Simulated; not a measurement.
System: MgTe, space group P6_3/mmc (No. 194).

Starting cell:
```cif
data_structure
_symmetry_space_group_name_H-M 'P 1'
_symmetry_Int_Tables_number 1
_cell_length_a 4.2143
_cell_length_b 4.2143
_cell_length_c 6.8621
_cell_angle_alpha 90.000
_cell_angle_beta 90.000
_cell_angle_gamma 120.000
_cell_volume 105.55
loop_
_atom_site_label
_atom_site_type_symbol
_atom_site_fract_x
_atom_site_fract_y
_atom_site_fract_z
_atom_site_occupancy
Te1 Te 0.66667 0.33333 0.75000 1
Te2 Te 0.33333 0.66667 0.25000 1
Mg1 Mg 0.00000 0.00000 0.00000 1
Mg2 Mg 0.00000 0.00000 0.50000 1
```

Method: all-electron LAPW DFT, no spin polarisation; energies at scaled volumes of the given cell, shape and fractions fixed, counted from the fit's minimum, third-order Birch-Murnaghan fit. Level: PBEsol.

- k mesh: 7×7×4
- occupations: Fermi–Dirac
- smearing width: 0.05 eV
- potentials: all electron LAPW, scalar relativistic
- program settings: basis error eV/atom 0.002

Predict the energy against volume. The volume takes the values 24.80, 25.33, 25.86, 26.39, 26.91, 27.44, 27.97 Å³/atom.

A third-order Birch–Murnaghan fit gives V0 = 25.77 Å³/atom, B0 = 50 GPa and B′ = 4.3. The energy is 5.99 meV/atom at volume 24.80 Å³/atom and 25.47 meV/atom at 27.97 Å³/atom; the lowest computed point is at volume 25.86 Å³/atom (0.05 meV/atom).

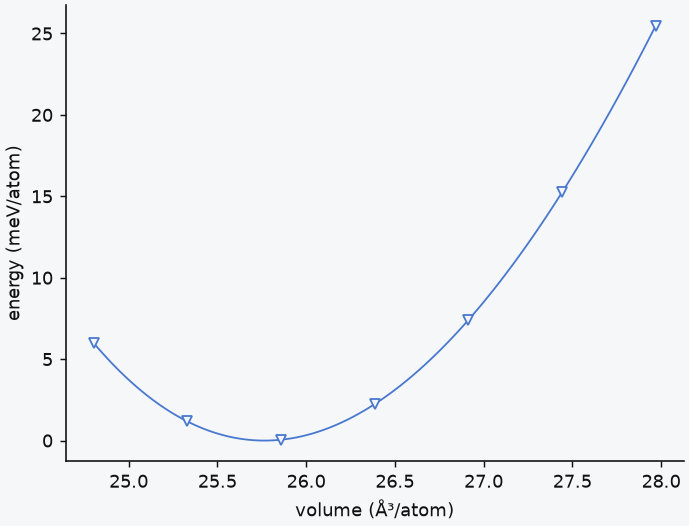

Note: the atomic fractions, and in a volume scan the shape, are frozen while scaling, which makes layered, chain and framework solids too stiff.

Timing: the PBEsol equation of state behind this (4 atoms in its input) took 39 s of wall time on 2 threads of AMD EPYC 7R43 (Zen 3). The host was shared, so the time is rough. The program was a development build.
